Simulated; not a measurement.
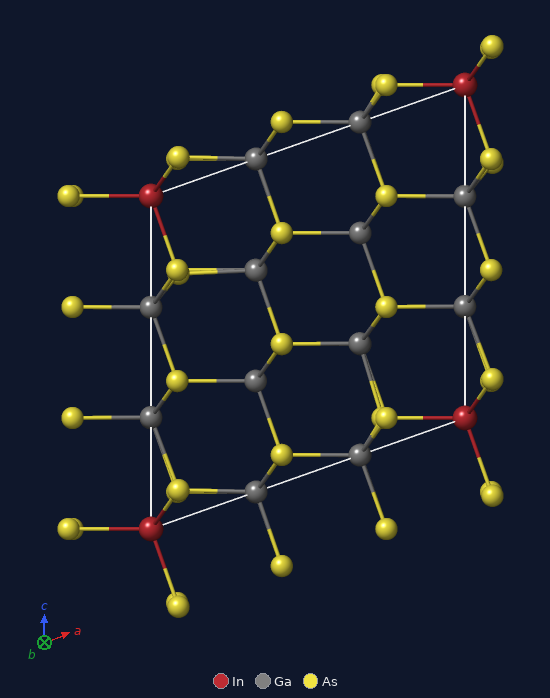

An orthographic ball-and-stick view of the structure, along the b axis. The wireframe shows the simulation cell. Some neighbours outside the box are added.

The cell is given by a = 11.993 Å, b = 11.993 Å, c = 11.993 Å, α = 60.00°, β = 60.00°, γ = 60.00°.

The bonds drawn are As–Ga up to 3.08 Å, As–In up to 3.24 Å (cut-off distances).

The composition is InGa$_{26}$As$_{27}$.

> What are the crystal system and the lattice centring?

Face-centred cubic.

> Give the coordination environment of Ga.

Four As in a tetrahedral arrangement at about 2.4 Å.

> What extended units do the bonds make?

The bonds build a three-dimensional framework.

Origin of the cell: a structure as deposited in the Crystallography Open Database, repeated into a supercell with a point defect put in. The atoms were relaxed in a fixed cell with DFT, PBE, plane-wave PAW, scalar-relativistic, frozen cores.

Run time: the run behind this (54 atoms in its input) took 3.3 min (wall time) on 4 threads of Intel Xeon 6975P-C (Granite Rapids), with a peak memory of 5.5 GiB. The host was shared, so the time is rough. The program was a development build.
